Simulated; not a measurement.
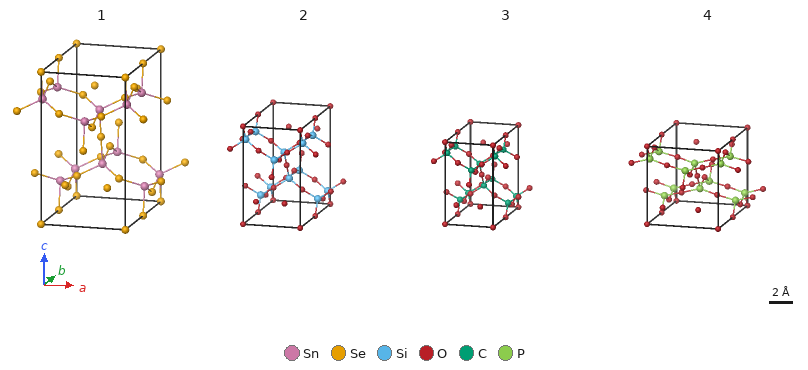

One structure type (space group Imma for the parent) with different elements on its sites, each relaxed in cell and atoms to zero pressure (within 0.1 GPa). The picture is a ball-and-stick view of the conventional cell (2 times the calculation's cell), seen slightly off an axis. Lengths and directions refer to the drawn axes.

Computed with DFT PBE, scalar-relativistic, plane waves, PAW. (plane-wave cutoff 420 eV; occupations gaussian; no spin polarisation) The k-mesh is chosen for each cell (6×6×6, 8×8×8). Smearing widths differ between the runs.

Question: Give the formulas, and rank the crystals by volume per atom, smallest first.

Answer: 3 = CO2 (11.3 Å³), 4 = PO2 (18.4 Å³), 2 = SiO2 (19.0 Å³), 1 = SnSe2 (51.6 Å³).

Time and hardware: 4 of the runs behind this (PBE cell relaxation; inputs of 12 atoms) took 19 s to 13 min of wall time each, on 2 to 4 threads of Arm Neoverse V1. The hosts were shared, so the times are rough. The program was a development build.
